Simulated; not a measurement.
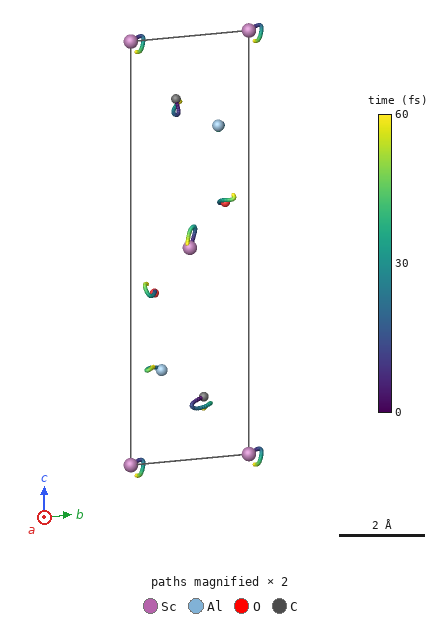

A Born-Oppenheimer molecular dynamics run of an 8-atom cell of ScAlCO (set up in R-3m), 60 fs long. Dots mark each atom's position at evenly spaced times, coloured by time; spheres stand at the starting positions. The excursions are magnified 2 times. Seen along the a axis in the reduced simulation cell.

All numbers below come from DFT, PAW plane waves, PBE. Run with plane-wave cutoff 420 eV; k-point mesh 5 × 5 × 2; Fermi-Dirac smearing 0.1 eV; constant energy (NVE); velocities drawn for 2000 K; time step 2 fs.

### What do the traces tell about the motion?

In the second half of the run the atoms are, in the root-mean-square, this far from where they began (common drift taken out): Al 0.22 Å, C 0.20 Å, Sc 0.19 Å, O 0.19 Å. The run lasts only 60 fs, too short to tell vibration from diffusion. The total energy stays between −0.054 and 1.7 meV per atom of its start. A straight-line fit has a slope that amounts to +0.45 meV per atom over 60 fs (0.4 % of the mean kinetic energy), and the ripple about it is 0.9 % of the kinetic energy's fluctuation. With a drift under 2 % and a ripple under 7 %, the integration is accurate.

Limits of the set-up: the k-point mesh may be coarse for a cell with partly filled bands.

The run took roughly 2.6 core-minutes on a shared host.
